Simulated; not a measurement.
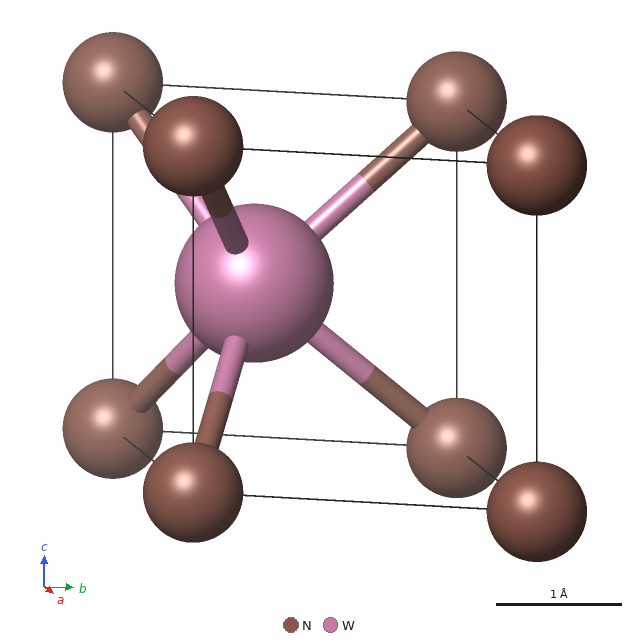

The crystal in a ball-and-stick representation, seen slightly off an axis. The parallelepiped is the simulation cell.

```
CELL_PARAMETERS angstrom
1.44986 2.51124 0.00000
-1.44986 2.51124 0.00000
0.00000 0.00000 2.83953
ATOMIC_POSITIONS crystal
N 0.00000 0.00000 0.00000
W 0.33330 0.33340 0.50000
```

The calculation used an electronic-structure code, DFT, PAW plane waves, PBE, with a cutoff energy of 420 eV, a 13×13×12 k-point grid, cold smearing of 0.041 eV, no spin polarisation.

### Give the Bader charge of each element.

W +1.45 e; N -1.45 e.

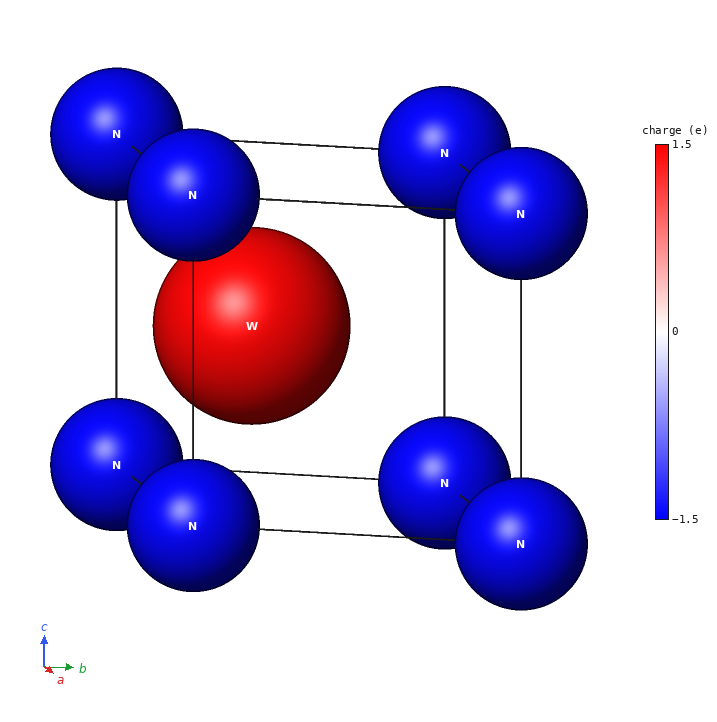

The atoms coloured by those charges.

Shown is a structure as deposited in the Crystallography Open Database, scaled to 101.0 % of the listed volume, as it stood before any relaxation. It was the input of a calculation with the program.

Cost: the run behind this (2 atoms in its input) took 19 s on one thread (processor not recorded). The program was a development build.
